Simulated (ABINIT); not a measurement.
**Run report: MgS, single-point calculation**

System: MgS (2 atoms in the cell).
Method: Kohn-Sham DFT of a periodic cell, PBE, PseudoDojo NC SR PBE v0.5 standard, no spin polarisation (ABINIT 10.8.3).

The structure derives from a Materials Project entry.

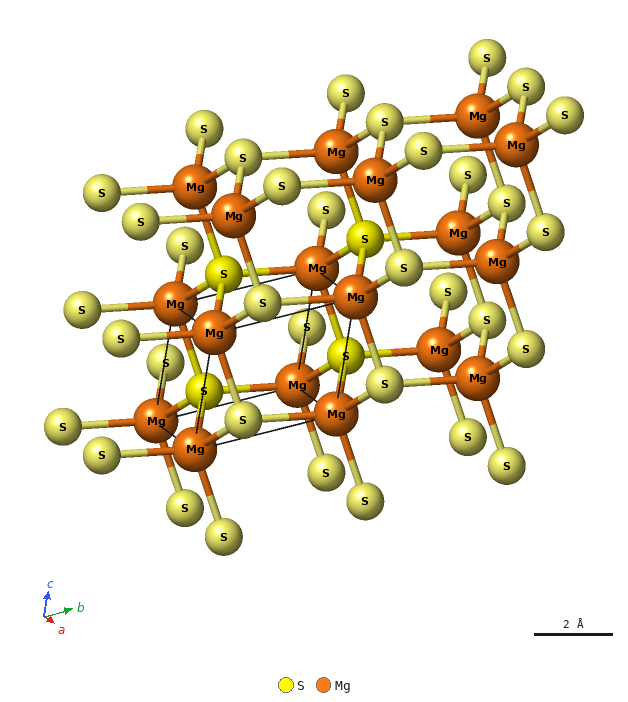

**Figure 1.** The input geometry (ball-and-stick view of the cell of the calculation, repeated 1 × 2 × 2, seen slightly off an axis; neighbours outside the cell are drawn fainter). An atom can appear more than once, as a periodic image.

Key numbers:

```csv
quantity,value
outcome,converged
space group (tolerance 0.01 Å),Cm (8)
electrons treated,16
free energy,−1917.7822 eV
Fermi energy,3.369 eV
gap on the k-point mesh,3.27 eV
pressure,4.22 GPa
largest force (length of the vector),0.437 eV/Å
hardware,"1 thread of Arm Neoverse V1, 24 GiB of memory available, shared host"
wall time,9.9 s
peak memory,0.08 GiB
```

Remarks:

The mesh needn't hold the band edges, so the true gap of this method can differ. The k-point mesh may be coarse for a cell of this size, so the results may not be converged.

Input file:
```
# Pseudopotentials
pp_dirpath "./"
pseudos "S.upf, Mg.upf"

# Structure
acell 3*1.0 Angstrom
rprim
     0.0000000000     2.8331200468     2.8331200468
     2.8331200468     0.0000000000     2.8331200468
     2.8331200468     2.8331200468     0.0000000000
ntypat 2
znucl 16 12
natom 2
typat 1 2
xred
     0.2577930000     0.2466650000     0.2502830000
    -0.0128600000     0.0110690000     0.0033980000
chkprim 0
chksymtnons 0
tolsym 1.0e-6

# Plane-wave basis
ecut 42.0

# k points
kptopt 1
ngkpt 2 2 2
nshiftk 1
shiftk 0.0 0.0 0.0

# Exchange and correlation
ixc 11

# Bands and occupations
nband 12
occopt 7
tsmear 0.05 eV

# SCF cycle
nstep 100
tolvrs 1.0e-10

# Output
iomode 3
prtwf 0
prtden 0
prteig 0
prtebands 0
```

Command:
```bash
abinit run.abi > log 2>&1
```

Output:
```
.Version 10.8.3 of ABINIT
 Symmetries : space group P1 (#  1); Bravais aP (primitive triclinic)
================================================================================
 Values of the parameters that define the memory need of the present run
     intxc =       0    ionmov =       0      iscf =       7    lmnmax =       6
     lnmax =       6     mgfft =      48  mpssoang =       3    mqgrid =    3001
     natom =       2  nloc_mem =       1    nspden =       1   nspinor =       1
    nsppol =       1      nsym =       1    n1xccc =    2501    ntypat =       2
    occopt =       7   xclevel =       2
       mpw =        1998          nfft =      110592          nkpt =           8
================================================================================
================================================================================

--------------------------------------------------------------------------------
------------- Echo of variables that govern the present computation ------------
--------------------------------------------------------------------------------
 -outvars: echo values of preprocessed input variables --------
            acell      1.8897261259E+00  1.8897261259E+00  1.8897261259E+00 Bohr
              amu      3.20660000E+01  2.43050000E+01
          chkprim           0
      chksymtnons           0
             ecut      4.20000000E+01 Hartree
              ixc          11
         kptrlatt        2    0    0      0    2    0      0    0    2
          kptrlen      1.51428925E+01
            natom           2
            nband          12
            ngfft          48      48      48
             nkpt           8
            nstep         100
             nsym           1
           ntypat           2
           occopt           7
           prtden           0
        prtebands           0
           prteig           0
            prtwf           0
            rprim      0.0000000000E+00  2.8331200468E+00  2.8331200468E+00
                       2.8331200468E+00  0.0000000000E+00  2.8331200468E+00
                       2.8331200468E+00  2.8331200468E+00  0.0000000000E+00
          spgroup           1
           tolsym      1.00000000E-06
           tolvrs      1.00000000E-10
           tsmear      1.83746611E-03 Hartree
            typat      1  2
           xangst      1.4079133410E+00  1.4394403009E+00  1.4291900726E+00
                       4.0986747717E-02 -2.6806981883E-02 -5.0741180038E-03
            xcart      2.6605706235E+00  2.7201479433E+00  2.7007778190E+00
                       7.7453727977E-02 -5.0657854021E-02 -9.5886933578E-03
             xred      2.5779300000E-01  2.4666500000E-01  2.5028300000E-01
                      -1.2860000000E-02  1.1069000000E-02  3.3980000000E-03
            znucl       16.00000   12.00000

================================================================================

 chkinp: Checking input parameters for consistency.

================================================================================
== DATASET  1 ==================================================================

--- !DatasetInfo
iteration_state: {dtset: 1, }
dimensions: {natom: 2, nkpt: 8, mband: 12, nsppol: 1, nspinor: 1, nspden: 1, mpw: 1998, }
cutoff_energies: {ecut:  42.0, pawecutdg:  -1.0, }
electrons: {nelect:   1.60000000E+01, charge:   0.00000000E+00, occopt:   7.00000000E+00, tsmear:   1.83746611E-03, }
meta: {optdriver: 0, ionmov: 0, optcell: 0, iscf: 7, paral_kgb: 0, }
...

 Exchange-correlation functional for the present dataset will be:
  GGA: Perdew-Burke-Ernzerhof functional - ixc=11
  J.P.Perdew, K.Burke, M.Ernzerhof, PRL 77, 3865 (1996)

 Real(R)+Recip(G) space primitive vectors, cartesian coordinates (Bohr,Bohr^-1):
 R(1)=  0.0000000  5.3538210  5.3538210  G(1)= -0.0933912  0.0933912  0.0933912
 R(2)=  5.3538210  0.0000000  5.3538210  G(2)=  0.0933912 -0.0933912  0.0933912
 R(3)=  5.3538210  5.3538210  0.0000000  G(3)=  0.0933912  0.0933912 -0.0933912
 Unit cell volume ucvol=  3.0691741E+02 bohr^3
 Angles (23,13,12)=  6.00000000E+01  6.00000000E+01  6.00000000E+01 degrees

 getcut: wavevector=  0.0000  0.0000  0.0000  ngfft=  48  48  48
         ecut(hartree)=     42.000   => boxcut(ratio)=   2.17306

--- Pseudopotential description ------------------------------------------------
- pspini: atom type   1  psp file is ./S.upf
12 -101130 2 -1 1148                          pspcod,pspxc,lmax,lloc,mmax
     nproj     2     2     2

- pspini: atom type   2  psp file is ./Mg.upf
12 -101130 1 -1 1510                          pspcod,pspxc,lmax,lloc,mmax
     nproj     2     2     0

   2.92331580E+02                                ecore*ucvol(ha*bohr**3)
--------------------------------------------------------------------------------

================================================================================

--- !BeginCycle
iteration_state: {dtset: 1, }
solver: {iscf: 7, nstep: 100, nline: 4, wfoptalg: 0, }
tolerances: {tolvrs: 1.00E-10, }
...

     iter   Etot(hartree)      deltaE(h)  residm     vres2
 ETOT  1  -70.423444312790    -7.042E+01 1.321E-01 3.461E+02
 ETOT  2  -70.474979357348    -5.154E-02 3.851E-04 2.631E+01
 ETOT  3  -70.477188862441    -2.210E-03 1.169E-04 2.963E-01
 ETOT  4  -70.477194783415    -5.921E-06 9.801E-06 2.561E-02
 ETOT  5  -70.477195318995    -5.356E-07 1.929E-06 1.912E-03
 ETOT  6  -70.477195365105    -4.611E-08 4.094E-06 1.234E-05
 ETOT  7  -70.477195365419    -3.138E-10 1.196E-06 7.150E-07
 ETOT  8  -70.477195365467    -4.800E-11 3.212E-06 5.041E-08
 ETOT  9  -70.477195365468    -1.762E-12 1.112E-06 3.965E-09
 ETOT 10  -70.477195365467     8.384E-13 2.686E-06 1.935E-10
 ETOT 11  -70.477195365469    -1.066E-12 1.029E-06 4.162E-12

 At SCF step   11       vres2   =  4.16E-12 < tolvrs=  1.00E-10 =>converged.

 Cartesian components of stress tensor (hartree/bohr^3)
  sigma(1 1)= -1.42776331E-04  sigma(3 2)= -3.28716059E-05
  sigma(2 2)= -1.42764450E-04  sigma(3 1)=  3.29007598E-05
  sigma(3 3)= -1.45016240E-04  sigma(2 1)=  1.59341324E-05

--- !ResultsGS
iteration_state: {dtset: 1, }
comment   : Summary of ground state results
lattice_vectors:
- [  0.0000000,   5.3538210,   5.3538210, ]
- [  5.3538210,   0.0000000,   5.3538210, ]
- [  5.3538210,   5.3538210,   0.0000000, ]
lattice_lengths: [   7.57145,    7.57145,    7.57145, ]
lattice_angles: [ 60.000,  60.000,  60.000, ] # degrees, (23, 13, 12)
lattice_volume:   3.0691741E+02
convergence: {deltae: -1.066E-12, res2:  4.162E-12, residm:  1.029E-06, diffor: null, }
etotal    :  -7.04771954E+01
entropy   :   0.00000000E+00
fermie    :   1.23792690E-01
cartesian_stress_tensor: # hartree/bohr^3
- [ -1.42776331E-04,   1.59341324E-05,   3.29007598E-05, ]
- [  1.59341324E-05,  -1.42764450E-04,  -3.28716059E-05, ]
- [  3.29007598E-05,  -3.28716059E-05,  -1.45016240E-04, ]
pressure_GPa:   4.2225E+00
xred      :
- [  2.5779E-01,   2.4666E-01,   2.5028E-01,  S]
- [ -1.2860E-02,   1.1069E-02,   3.3980E-03, Mg]
cartesian_forces: # hartree/bohr
- [  5.67389212E-03,  -5.65513285E-03,  -2.84339976E-03, ]
- [ -5.67389212E-03,   5.65513285E-03,   2.84339976E-03, ]
force_length_stats: {min:   8.50050008E-03, max:   8.50050008E-03, mean:   8.50050008E-03, }
...

 Integrated electronic density in atomic spheres:
 ------------------------------------------------
 Atom  Sphere_radius  Integrated_density
    1        2.00000          4.03251014
    2        2.00000          8.29781384
================================================================================

 ----iterations are completed or convergence reached----

 Mean square residual over all n,k,spin=   27.988E-09; max=  10.295E-07
 reduced coordinates (array xred) for    2 atoms
       0.257793000000      0.246665000000      0.250283000000
      -0.012860000000      0.011069000000      0.003398000000
 rms dE/dt=  2.7688E-02; max dE/dt=  4.5629E-02; dE/dt below (all hartree)
    1       0.045628635554     -0.015194668415      0.000029701604
    2      -0.045370608611      0.015113230370      0.000230569190

 cartesian coordinates (angstrom) at end:
    1      1.40791334101717     1.43944030089796     1.42919007256863
    2      0.04098674771706    -0.02680698188282    -0.00507411800382

 cartesian forces (hartree/bohr) at end:
    1      0.00567389212351    -0.00565513284986    -0.00284339975613
    2     -0.00567389212351     0.00565513284986     0.00284339975613
 frms,max,avg= 4.9077660E-03 5.6738921E-03   3.698E-06 -2.801E-05  3.908E-06 h/b

 cartesian forces (eV/Angstrom) at end:
    1      0.29176326382657    -0.29079862319013    -0.14621349422097
    2     -0.29176326382657     0.29079862319013     0.14621349422097
 frms,max,avg= 2.5236747E-01 2.9176326E-01   1.902E-04 -1.440E-03  2.009E-04 e/A
 length scales=  1.889726125908  1.889726125908  1.889726125908 bohr
              =  1.000000000000  1.000000000000  1.000000000000 angstroms
 Fermi (or HOMO) energy (hartree) =   0.12379   Average Vxc (hartree)=  -0.30945
 Eigenvalues (hartree) for nkpt=   8  k points:
 kpt#   1, nband= 12, wtk=  0.12500, kpt=  0.0000  0.0000  0.0000 (reduced coord)
  -2.66288   -1.44187   -1.44166   -1.44120   -0.34834    0.06114    0.06567    0.06766
   0.18790    0.34929    0.34941    0.35071
      occupation numbers for kpt#   1
   2.00000    2.00000    2.00000    2.00000    2.00000    2.00000    2.00000    2.00000
   0.00000    0.00000    0.00000    0.00000
 prteigrs : prtvol=0 or 1, do not print more k-points.

--- !EnergyTerms
iteration_state     : {dtset: 1, }
comment             : Components of total free energy in Hartree
kinetic             :  3.79681530291375E+01
hartree             :  2.55984901998875E+01
xc                  : -1.11462539453006E+01
Ewald energy        : -3.36021850891149E+01
psp_core            :  9.52476358684364E-01
local_psp           : -7.36822257968995E+01
non_local_psp       : -1.65656501218629E+01
internal            : -7.04771953654686E+01
'-kT*entropy'       : -2.96756330481291E-18
total_energy        : -7.04771953654686E+01
total_energy_eV     : -1.91778218462323E+03
band_energy         : -1.45121768033122E+01
...

 Cartesian components of stress tensor (hartree/bohr^3)
  sigma(1 1)= -1.42776331E-04  sigma(3 2)= -3.28716059E-05
  sigma(2 2)= -1.42764450E-04  sigma(3 1)=  3.29007598E-05
  sigma(3 3)= -1.45016240E-04  sigma(2 1)=  1.59341324E-05

-Cartesian components of stress tensor (GPa)         [Pressure=  4.2225E+00 GPa]
- sigma(1 1)= -4.20062468E+00  sigma(3 2)= -9.67116035E-01
- sigma(2 2)= -4.20027514E+00  sigma(3 1)=  9.67973773E-01
- sigma(3 3)= -4.26652508E+00  sigma(2 1)=  4.68798360E-01

== END DATASET(S) ==============================================================
================================================================================

 -outvars: echo values of variables after computation  --------
            acell      1.8897261259E+00  1.8897261259E+00  1.8897261259E+00 Bohr
           etotal     -7.0477195365E+01
            fcart      5.6738921235E-03 -5.6551328499E-03 -2.8433997561E-03
                      -5.6738921235E-03  5.6551328499E-03  2.8433997561E-03
            rprim      0.0000000000E+00  2.8331200468E+00  2.8331200468E+00
                       2.8331200468E+00  0.0000000000E+00  2.8331200468E+00
                       2.8331200468E+00  2.8331200468E+00  0.0000000000E+00
           strten     -1.4277633081E-04 -1.4276445013E-04 -1.4501623985E-04
                      -3.2871605908E-05  3.2900759819E-05  1.5934132380E-05
           xangst      1.4079133410E+00  1.4394403009E+00  1.4291900726E+00
                       4.0986747717E-02 -2.6806981883E-02 -5.0741180038E-03
             xred      2.5779300000E-01  2.4666500000E-01  2.5028300000E-01
                      -1.2860000000E-02  1.1069000000E-02  3.3980000000E-03
 Calculation completed.
```

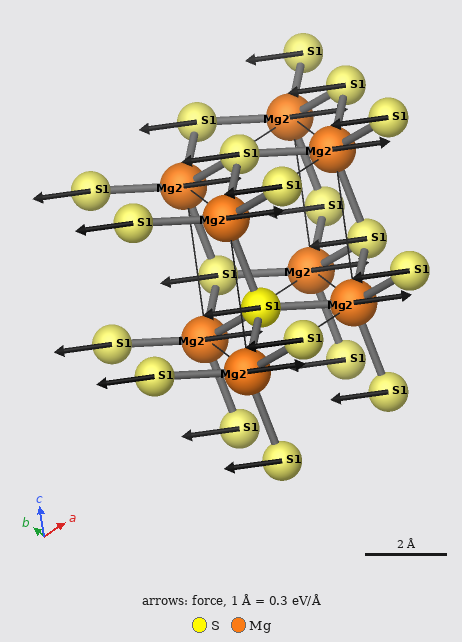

**Figure 2.** Forces on the atoms as black arrows (ball-and-stick view of the cell of the calculation, seen slightly off an axis; neighbours outside the cell are drawn fainter; atoms are numbered from 1 in the order of the input). The largest act on S1 (0.44 eV/Å); Mg2 (0.44 eV/Å). 
